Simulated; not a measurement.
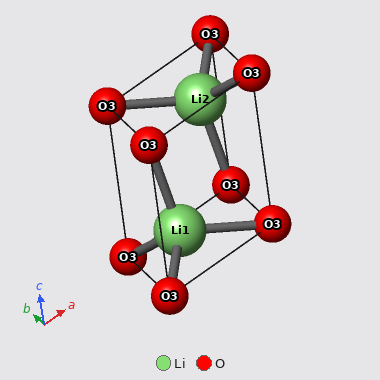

The system is Li2O (Fm-3m, No. 225; 3 atoms in the cell); the picture shows the reference structure. The cell is strained homogeneously, by one strain along x and y and another along z, with fractional coordinates fixed (x, y and z along the cube axes). First axis: strain along x and y. Second axis: strain along z. Grid: 5 × 5 points. Points are written as (first, second). Energies: meV/atom, counted from the unstrained cell. The reference cell is the one listed in the database, not relaxed at this level. All numbers below come from DFT r2SCAN, scalar-relativistic, plane waves, PAW. Settings: cutoff 500 eV, k-mesh 8×8×8, gaussian smearing 0.05 eV, no spin polarisation.

Its coordinates:

```xyz
3
Lattice="0.0000 2.3095 2.3095 2.3095 0.0000 2.3095 2.3095 2.3095 0.0000" Properties=species:S:1:pos:R:3 pbc="T T T"
Li    1.1547    1.1547    1.1547
Li    3.4642    3.4642    3.4642
O     0.0000    0.0000    0.0000
```

Range: strain along x and y from −3.0 to 3.0 %; strain along z from −3.0 to 3.0 %.

Q: What landscape does the calculation give?

A: The lowest grid point is at (−1.5 %, −1.5 %), −1.4 meV/atom from the unstrained cell. The bottom of the well lies between grid points, at about (−1.0 %, −1.0 %), about 0.51 meV/atom lower on the interpolated surface. No other kind of well shows on this grid. The highest grid point, (3.0 %, 3.0 %), lies 27.9 meV/atom above the lowest. Round the minimum the two coordinates are weakly coupled (coupling 0.13 in units of the two stiffnesses). The gap on the k-mesh is 5.8 eV at the lowest point and runs from 5.3 to 5.9 eV over the map.

```csv
"strain along z ↓, strain along x and y →",−3.0,−1.5,0.0,1.5,3.0
3.0,10.2,6.6,8.4,15.2,26.5
1.5,5.5,1.5,3.1,9.6,20.8
0.0,3.2,−1.2,0.0,6.3,17.2
−1.5,3.5,−1.4,−0.7,5.2,15.9
−3.0,6.5,0.9,1.1,6.5,16.8
```

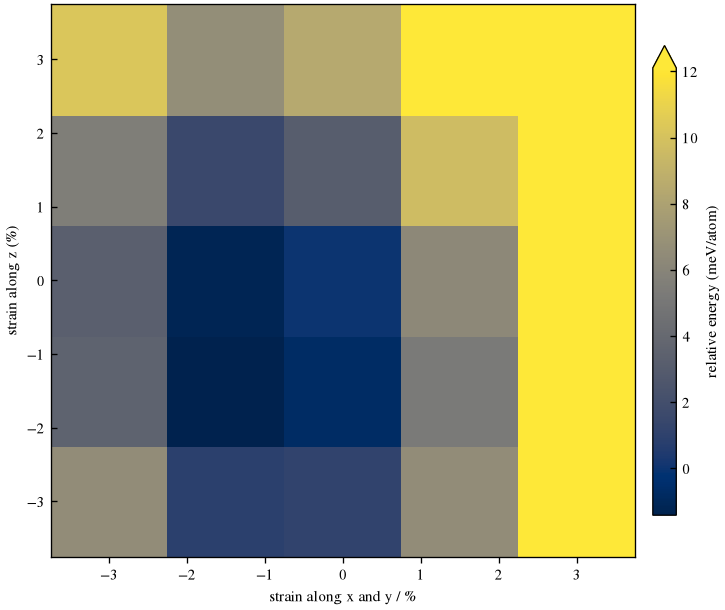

Drawn: one coloured cell a grid point, one colour for all values above the top of the scale.
